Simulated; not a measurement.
# Co: 5 runs along one coordinate

System: Co (Im-3m, 1 atom in the cell).
Method: Kohn-Sham DFT of a periodic cell, PBE, built-in PAW, spin-polarised.

The 5 runs differ only in the geometry, by an even scaling of the cell at fixed fractional positions. The structure derives from a Materials Project entry.

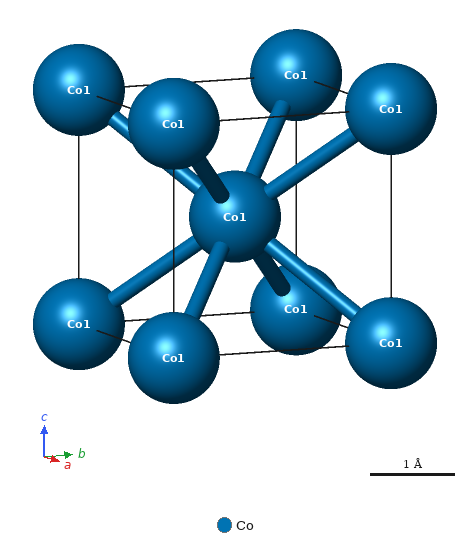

Figure 1. The structure of run 3 (ball-and-stick view of the cell 2 times as large as that of the calculation, set on its symmetry axes, seen slightly off an axis; atoms are numbered from 1 in the order of the input).

**Input of run 3**
```yaml
crystal:
  lattice:
    - [-1.4116071581, 1.4116071581, 1.4116071581]
    - [1.4116071581, -1.4116071581, 1.4116071581]
    - [1.4116071581, 1.4116071581, -1.4116071581]
  atoms:
    - { symbol: Co, position: [0.0, 0.0, 0.0], spin: 2.0 }
hamiltonian:
  xc: pbe
  pseudopotentials: { kind: paw }
magnetization:
  spin_polarized: true
kpoints:
  mp_grid: { grid: [13, 13, 13] }
scf:
  occupations: { method: fermi_dirac, width: 0.05 }
output:
  forces: true
  stress: true
  eigenvalues: true
```

Command:
```bash
dft run input.yaml --threads 1 --pin off --max-ram 2560MiB --backend cpu --events-out ev --progress --plain --runs-dir out
```

Lattice vectors (Å) and fractional positions of run 3:
```
  -1.411607    1.411607    1.411607
   1.411607   -1.411607    1.411607
   1.411607    1.411607   -1.411607
Co  0.000000  0.000000  0.000000
```

Run 4 differs from it as follows:
```diff
-    - [-1.4116071581, 1.4116071581, 1.4116071581]
-    - [1.4116071581, -1.4116071581, 1.4116071581]
-    - [1.4116071581, 1.4116071581, -1.4116071581]
+    - [-1.4207736952, 1.4207736952, 1.4207736952]
+    - [1.4207736952, -1.4207736952, 1.4207736952]
+    - [1.4207736952, 1.4207736952, -1.4207736952]
```

**Results, with one run withheld**

```csv
run,volume per atom (Å³),"free energy per atom, from the lowest run given (meV)",pressure (GPa)
1,10.369,29.71,15.73
2,10.810,1.77,4.98
3,11.251,0.00,−3.28
4,11.472,?,?
5,11.692,18.09,−9.61
```

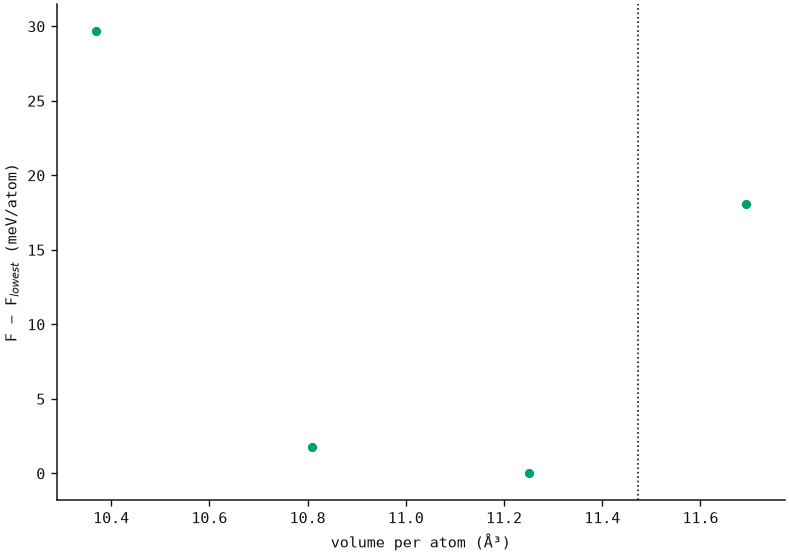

Figure 2. Free energy per atom of the runs given; the dotted line marks run 4.

What should run 4 give?

A quadratic polynomial in V^(−2/3) (the Birch–Murnaghan form), fitted to the 4 runs given, misses them by at most 0.27 meV per atom. With x = V^(−2/3) − 0.20203 Å⁻², it reads F = −1.8739 + 565.08 x + 3.9219e+05 x² (meV per atom). At run 4 it gives 6.64 meV per atom, and the run itself gives 6.86. The slope of the fit gives a pressure −dF/dV of −6.77 GPa there, and the run prints −6.62 GPa. The two needn't agree exactly: the fit is approximate, and the printed stress carries an error of its own. The fit has its minimum at 11.071 Å³ per atom, where V d²F/dV² gives 204 GPa: the bulk modulus at this level, since symmetry fixes the shape and the positions.

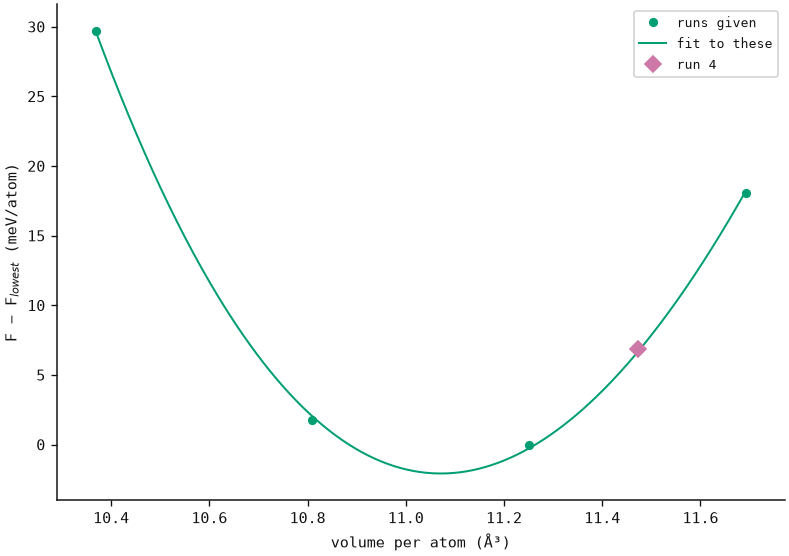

Figure 3. The fit and the withheld run.

**Output, shortened to warnings, some set-up lines, iterations and results (run 4)**
```
Basis set: ecut = 420 eV, 225 PW (Γ), exchange–correlation on 36×36×36 points (8 copies of the dense FFT grid, shifted against one another)
Symmetry: 48 space group operations
k-points: 84 of 2197
Initial density: superposition of atomic densities (chi_scale 0.1, normalization cell)
[...]
SCF iter   1: F=—  HF=-5125.808204 eV  |F-HF|=—  |Δ(HF+E_count)|=         —  Δρ=1.12e-1 (↑1.99e-2 ↓1.12e-1)  dr2=1.12e0  dr2_m=2.38e-1  M=2.002 μB ∫|m|=2.062 μB  β_m=0.30  …
SCF iter   2: F=—  HF=-5125.401981 eV  |F-HF|=—  |Δ(HF+E_count)|=   4.06e-1  Δρ=4.93e-2 (↑4.93e-2 ↓2.10e-2)  dr2=8.48e-2  dr2_m=1.02e-1  M=1.938 μB ∫|m|=2.018 μB  β_m=0.29  …
SCF iter   3: F=—  HF=-5125.659342 eV  |F-HF|=—  |Δ(HF+E_count)|=   2.57e-1  Δρ=2.29e-2 (↑2.29e-2 ↓1.98e-2)  dr2=7.23e-3  dr2_m=4.15e-2  M=1.906 μB ∫|m|=1.998 μB  β_m=0.49  …
SCF iter   4: F=—  HF=-5125.999863 eV  |F-HF|=—  |Δ(HF+E_count)|=   3.41e-1  Δρ=1.45e-2 (↑5.86e-3 ↓1.45e-2)  dr2=2.12e-2  dr2_m=5.51e-3  M=1.804 μB ∫|m|=1.933 μB  β_m=0.75  …
SCF iter   5: F=—  HF=-5126.057986 eV  |F-HF|=—  |Δ(HF+E_count)|=   5.81e-2  Δρ=3.45e-3 (↑3.45e-3 ↓1.94e-3)  dr2=1.83e-3  dr2_m=7.88e-5  M=1.760 μB ∫|m|=1.908 μB  β_m=0.71  …
SCF iter   6: F=—  HF=-5126.060149 eV  |F-HF|=—  |Δ(HF+E_count)|=   2.16e-3  Δρ=9.94e-4 (↑9.94e-4 ↓3.70e-4)  dr2=8.27e-5  dr2_m=2.04e-5  M=1.749 μB ∫|m|=1.902 μB  β_m=0.86  …
SCF iter   7: F=—  HF=-5126.060172 eV  |F-HF|=—  |Δ(HF+E_count)|=   2.24e-5  Δρ=3.20e-4 (↑1.91e-4 ↓3.20e-4)  dr2=1.76e-5  dr2_m=1.15e-6  M=1.748 μB ∫|m|=1.902 μB  β_m=0.93  …
SCF iter   8: F=—  HF=-5126.060181 eV  |F-HF|=—  |Δ(HF+E_count)|=   8.65e-6  Δρ=8.86e-5 (↑2.00e-5 ↓8.86e-5)  dr2=5.16e-7  dr2_m=2.30e-7  M=1.748 μB ∫|m|=1.901 μB  β_m=0.96  …
SCF iter   9: F=—  HF=-5126.060181 eV  |F-HF|=—  |Δ(HF+E_count)|=   5.48e-8  Δρ=1.49e-5 (↑4.32e-6 ↓1.49e-5)  dr2=1.24e-8  dr2_m=8.29e-9  M=1.747 μB ∫|m|=1.901 μB  β_m=0.98  …
SCF iter  10: F=-5126.060181 eV  HF=-5126.060181 eV  |F-HF|=1.09e-11  |Δ(HF+E_count)|=  6.79e-10  Δρ=4.43e-7 (↑4.43e-7 ↓2.74e-7)  dr2=1.35e-11  dr2_m=1.04e-11  M=1.747 μB …
SCF 1 converged in 10 iterations: F = -5126.060181 eV  dr2 = 1.35e-11
SCF converged after 10 iterations
Magnetization: 1.7474 μB (9.3737 up, 7.6263 down)
Absolute magnetization: 1.9015 μB (∫|ρ↑−ρ↓|, with the PAW one-centre terms)
Spin contamination: 0.0304 ħ² per cell (⟨S²⟩ above its minimum at these occupations)
Per-site moments (μB) at R_I (Å): [(1.819234382647105, 1.0151015432843085)]
Free energy (F): -5126.060181 eV
Harris-Foulkes:  -5126.060181 eV  (|F-HF|=1.09e-11)
Internal energy: -5126.045502 eV  (E = F + TS)
E sigma→0 (E₀):  -5126.052841 eV
Entropy (-TS):   -0.014678 eV (-14.678 meV/atom)
Fermi energy:    17.843460 eV
--- Per-component energies (eV) ---
  E_band       = -263.821437
  E_kinetic    = 451.615948
  E_local      = -2910.328412  (includes V_loc(G=0)·N_el)
  E_nonlocal   = 454.565641
  E_hartree    = 1216.384232
  E_xc         = -158.363024
  E_vxc        = -204.306297  (∫ρ·V_xc dr)
  E_paw        = -1515.058336  (= ΣΔE_a)
  E_vpaw       = -488.137077  (= ΣTr[D̂ρ^β])
  E_aug_tail   = 0.000050  (compensation charges beyond the density's cutoff)
  E_ewald      = -2664.861602
  E_smearing   = -0.014678  (= −TS)
  E_closure    = 0.000000  (closes the sum)
  Σ components = -5126.060181   (vs F -5126.060181, Δ=0.00e0)
--- Forces (eV/Å), atoms counted from 1 ---
  atom   1  Co    -0.00000000     0.00000000    -0.00000000
  max |Σ_I F_I| component: 1.23e-31 eV/Å
--- Stress (GPa, compression-positive) ---
       -6.622569      -0.000000       0.000000
       -0.000000      -6.622569      -0.000000
        0.000000       0.000000      -6.622569
  P = ⅓ Tr σ = -6.6226 GPa (-66.226 kbar)
```

Cost: 5 timed runs behind this (PBE single point) needed 1 to 1.2 s of wall time each (median 1.2 s), on one thread of AMD EPYC 9R45 (Zen 5). The hosts were shared, and the program was a development build.
